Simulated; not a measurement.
**Mg: 6 runs along one coordinate**

System: Mg (P6₃/mmc, 2 atoms in the cell).
Method: Kohn-Sham DFT of a periodic cell, CAM-B3LYP, built-in PAW, no spin polarisation.

The 6 runs differ only in the geometry, by an even scaling of the cell at fixed fractional positions. The structure derives from an entry of the Crystallography Open Database.

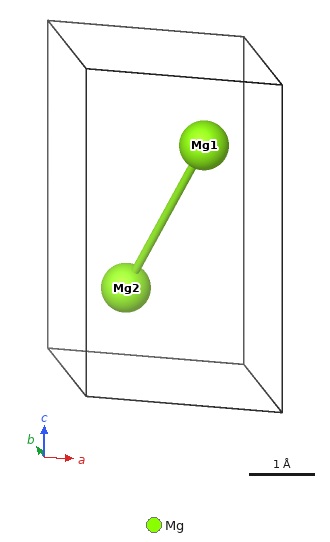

Figure 1. The structure of run 4 (ball-and-stick view of the cell of the calculation, seen slightly off an axis; atoms are numbered from 1 in the order of the input).

**Input of run 4**
```yaml
crystal:
  lattice:
    - [3.2093, 0.0, 0.0]
    - [-1.60465, 2.7793353284, 0.0]
    - [0.0, 0.0, 5.2103]
  atoms:
    - { symbol: Mg, position: [0.6666666667, 0.3333333333, 0.75] }
    - { symbol: Mg, position: [0.3333333333, 0.6666666667, 0.25] }
hamiltonian:
  xc: cam_b3lyp
  pseudopotentials: { kind: paw }
kpoints:
  mp_grid: { grid: [5, 5, 3] }
scf:
  occupations: { method: fermi_dirac, width: 0.05 }
output:
  forces: true
  stress: true
  eigenvalues: true
```

Command:
```bash
dft run input.yaml --threads 2 --pin off --max-ram 5632MiB --backend cpu --events-out ev --progress --plain --runs-dir out
```

Run 3 differs from it as follows:
```diff
-    - [3.2093, 0.0, 0.0]
-    - [-1.60465, 2.7793353284, 0.0]
-    - [0.0, 0.0, 5.2103]
+    - [3.1877604248, 0.0, 0.0]
+    - [-1.5938802124, 2.7606815091, 0.0]
+    - [0.0, 0.0, 5.17533049]
```

**Results, with one run withheld**

| run | volume per atom (Å³) | free energy per atom, from the lowest run given (meV) | pressure (GPa) |
| --- | --- | --- | --- |
| 1 | 21.843 | 1.36 | 0.91 |
| 2 | 22.308 | 0.00 | 0.04 |
| 3 | 22.772 | ? | ? |
| 4 | 23.237 | 4.23 | −1.45 |
| 5 | 23.702 | 9.37 | −2.08 |
| 6 | 24.631 | 24.72 | −3.17 |

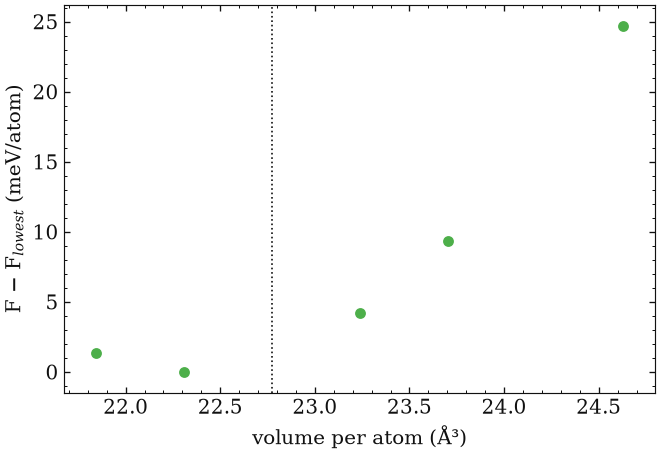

Figure 2. Free energy per atom of the runs given; the dotted line marks run 3.

Estimate the energy of run 3 from the others.

A cubic polynomial in V^(−2/3) (the Birch–Murnaghan form), fitted to the 5 runs given, misses them by under 0.01 meV per atom. With x = V^(−2/3) − 0.12326 Å⁻², it reads F = 3.1412 − 2210.6 x + 3.8841e+05 x² + 64427 x³ (meV per atom). At run 3 it gives 1.03 meV per atom, and the run itself gives 1.04. The slope of the fit gives a pressure −dF/dV of −0.74 GPa there, and the run prints −0.74 GPa. The fit has its minimum at 22.331 Å³ per atom, where V d²F/dV² gives 39.4 GPa. Cell shape and fractional positions are held, so this is the stiffness under even scaling; the relaxed bulk modulus wasn't computed.

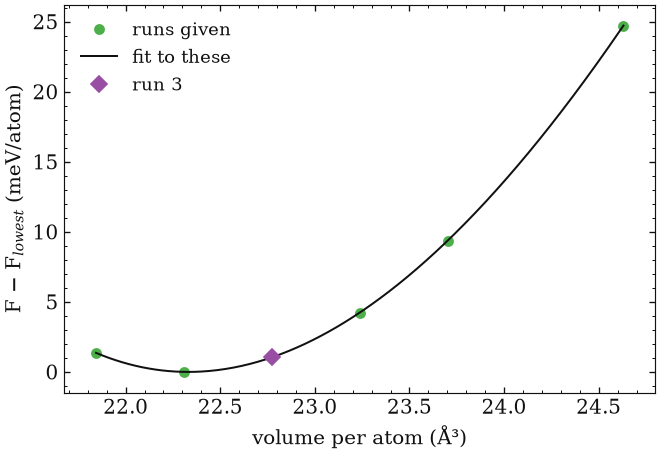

Figure 3. The fit and the withheld run.

**Output, shortened to warnings, some set-up lines, iterations and results (run 3)**
```
Warning: output.stress: scf.convergence.dr2_threshold = 1e-7 eV (the SCF's general default) is looser than the 2e-10 eV advised for a printed stress (1e-10 eV for each atom of the cell: 2). What an SCF threshold leaves in a stress goes as its square root, and in the free energy as the threshold itself, and one threshold admits the most on a small cell: of the crystals measured, under no hybrid …
Warning: output.stress: scf.exx.energy_threshold = 1e-6 eV is looser than the 2e-8 eV advised for a stress under a hybrid functional (1e-8 eV for each atom of the cell: 2). Every SCF of the exchange loop can meet its threshold on dr2 while the loop round them stops early: no threshold on dr2 bounds what that leaves in the stress. Set scf.exx.energy_threshold to 2e-8 eV or tighter. The threshold …
Basis set: ecut = 420 eV, 893 PW (Γ), exchange–correlation on 48×48×72 points (8 copies of the dense FFT grid, shifted against one another)
Symmetry: 24 space group operations
k-points: 10 of 75
Initial density: superposition of atomic densities (neutral atoms: chi_scale 0, normalization atom), corrected by the library's trained network
[...]
SCF iter   1: F=—  HF=-3858.002991 eV  |F-HF|=—  |Δ(HF+E_count)|=         —  Δρ=3.11e-3  dr2=6.36e-3  ethr=1.77e-3  ⟨swp⟩=12.0  Hψ=744  notcnv=0
SCF iter   2: F=—  HF=-3858.004012 eV  |F-HF|=—  |Δ(HF+E_count)|=   1.02e-3  Δρ=1.67e-3  dr2=1.73e-3  ethr=3.18e-5  ⟨swp⟩=3.6  Hψ=296  notcnv=0  defer=4
SCF iter   3: F=—  HF=-3858.004573 eV  |F-HF|=—  |Δ(HF+E_count)|=   5.61e-4  Δρ=1.94e-4  dr2=6.65e-6  ethr=4.99e-8  ⟨swp⟩=4.0  Hψ=670  notcnv=0
SCF iter   4: F=—  HF=-3858.004568 eV  |F-HF|=—  |Δ(HF+E_count)|=   5.54e-6  Δρ=4.72e-5  dr2=4.87e-7  ethr=3.32e-8  ⟨swp⟩=3.0  Hψ=342  notcnv=0
SCF iter   5: F=—  HF=-3858.004568 eV  |F-HF|=—  |Δ(HF+E_count)|=   8.56e-7  Δρ=1.42e-5  dr2=3.01e-8  ethr=2.44e-9  ⟨swp⟩=3.1  Hψ=343  notcnv=0
[... 21 lines ...]
SCF iter  10: F=-3853.162302 eV  HF=-3853.162302 eV  |F-HF|=1.91e-11  |Δ(HF+E_count)|=   1.19e-7  Δρ=2.79e-7  dr2=2.59e-10  ethr=7.43e-12  ⟨swp⟩=4.5  Hψ=317  notcnv=0  defer=2
SCF 4 converged in 10 iterations: F = -3853.162302 eV  dr2 = 2.59e-10
SCF iter   1: F=—  HF=-3853.162308 eV  |F-HF|=—  |Δ(HF+E_count)|=         —  Δρ=2.84e-6  dr2=2.02e-8  ethr=7.46e-8  ⟨swp⟩=3.2  Hψ=307  notcnv=0
SCF iter   2: F=-3853.162308 eV  HF=-3853.162308 eV  |F-HF|=1.25e-9  |Δ(HF+E_count)|=   4.66e-8  Δρ=2.18e-6  dr2=7.12e-9  ethr=2.49e-11  ⟨swp⟩=3.9  Hψ=310  notcnv=0  defer=2
SCF 5 converged in 2 iterations: F = -3853.162308 eV  dr2 = 7.12e-9
  Residual-converged pass: ⟨swp⟩=2.8  Hψ=252  notcnv=0  max |occ|·‖R‖ = 2.4e-6 eV (tolerance 2.4e-6 eV)  dr2=7.12e-9  dr2_onsite=2.64e-10  max |Δocc| = 0.0e0
hybrid outer 4: dexx = +8.219e-8 eV, tail = 2.38e-8 eV, Δε = 1.00e-3 eV (about 3.23e-4 eV left of the loop's levels), ΔF = 1.85e-17 eV/Å (tail 2.21e-17)
hybrid SCF converged: 4 outer / 19 inner (+7 warm-up), last move |dexx| = 8.22e-8 eV, tail = 2.38e-8 eV
Stability not checked: this state was not tested for a lower state beside it, because the functional holds exact exchange (a hybrid, or Hartree-Fock), whose exchange loop this test does not read (fock_operator; see scf.lower_state_search)
Free energy (F): -3853.162308 eV
Frozen-core exchange: fock
Harris-Foulkes:  -3853.162308 eV  (|F-HF|=1.25e-9)
Internal energy: -3853.158704 eV  (E = F + TS)
E sigma→0 (E₀):  -3853.160506 eV
Entropy (-TS):   -0.003605 eV (-1.802 meV/atom)
Fermi energy:    5.291395 eV
--- Per-component energies (eV) ---
  E_band       = -813.117593
  E_kinetic    = 150.163330
  E_local      = -3227.048046  (includes V_loc(G=0)·N_el)
  E_nonlocal   = 182.049116
  E_hartree    = 1156.186443
  E_xc         = -33.714735
  E_vxc        = -46.195918  (∫ρ·V_xc dr)
  E_exx        = -126.090331  (= α·E_x^exact, valence–valence)
  E_paw        = -487.424541  (= ΣΔE_a)
  E_vpaw       = 67.722687  (= ΣTr[D̂ρ^β])
  E_aug_tail   = 0.000001  (compensation charges beyond the density's cutoff)
  E_ewald      = -1467.239363
  E_core_change = -0.040578  (= ΣΔE_core)
  E_smearing   = -0.003605  (= −TS)
  E_closure    = -0.000000  (closes the sum)
  Σ components = -3853.162308   (vs F -3853.162308, Δ=4.55e-13)
--- Forces (eV/Å), atoms counted from 1 ---
  atom   1  Mg    -0.00000000     0.00000000     0.00000000
  atom   2  Mg     0.00000000    -0.00000000     0.00000000
  max |Σ_I F_I| component: 1.85e-17 eV/Å
--- Stress (GPa, compression-positive) ---
       -1.087887       0.000000      -0.000000
        0.000000      -1.087887       0.000000
       -0.000000       0.000000      -0.049559
  P = ⅓ Tr σ = -0.7418 GPa (-7.418 kbar)
```

Warnings of the run: the exchange loop's threshold is looser than advised for the stress; the SCF threshold is looser than advised for the printed stress. Points of doubt noted for this run: forces on files of another functional.

Run times: 6 timed runs behind this (CAM-B3LYP single point; inputs of 2 atoms) needed 7.8 to 9.1 s of wall time each (median 8.3 s), on 2 threads of Arm Neoverse V1. The hosts were shared with other jobs. The program was a development build.
